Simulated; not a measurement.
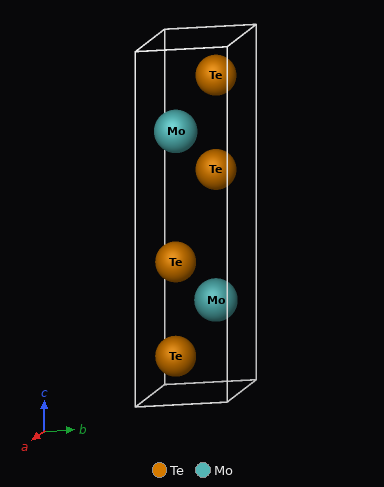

View slightly off an axis, drawn as a spheres-only model. The simulation cell is outlined; an atom on or near a face, edge or corner is repeated at each equivalent position.

```yaml
crystal:
  lattice:
    - [3.49640, 0.00000, 0.00000]
    - [-1.74820, 3.02797, 0.00000]
    - [0.00000, 0.00000, 13.70084]
  atoms:
    - { symbol: Te, position: [0.33333, 0.66667, 0.61734] }
    - { symbol: Te, position: [0.66667, 0.33333, 0.11734] }
    - { symbol: Te, position: [0.33333, 0.66667, 0.88266] }
    - { symbol: Te, position: [0.66667, 0.33333, 0.38266] }
    - { symbol: Mo, position: [0.33333, 0.66667, 0.25000] }
    - { symbol: Mo, position: [0.66667, 0.33333, 0.75000] }
```

Setup: unnamed code, DFT PBE+D3(BJ), scalar-relativistic, plane waves, PAW; a kinetic-energy cutoff of 420 eV, k-points on a 12×12×2 grid, Gaussian smearing of 0.02 eV, no spin polarisation.

Give the Bader charge of each element.

Answer. Te -0.29 e; Mo +0.58 e.

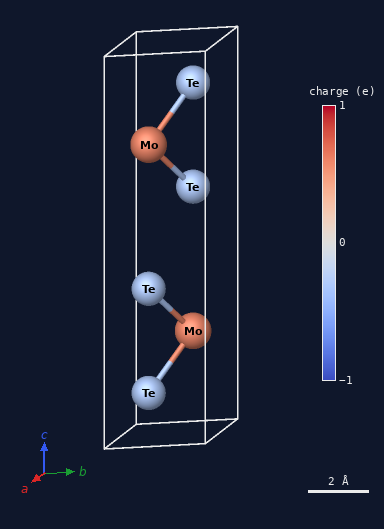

The atoms coloured by those charges.

The model was built from a structure as deposited in the Crystallography Open Database. Earlier steps of the study may have refined or changed the cell and positions. A calculation with the program used it as input.

Timing: a run of the PBE+D3(BJ) single point behind this (6 atoms in its input) took 62 s on 2 threads of Arm Neoverse V1, with a peak memory of 0.86 GiB. Command: `dft run input.yaml --threads 2 --pin off --max-ram 5120MiB --backend cpu --events-out ev --progress --plain --runs-dir out`. The host was shared with other jobs. The program was a development build.
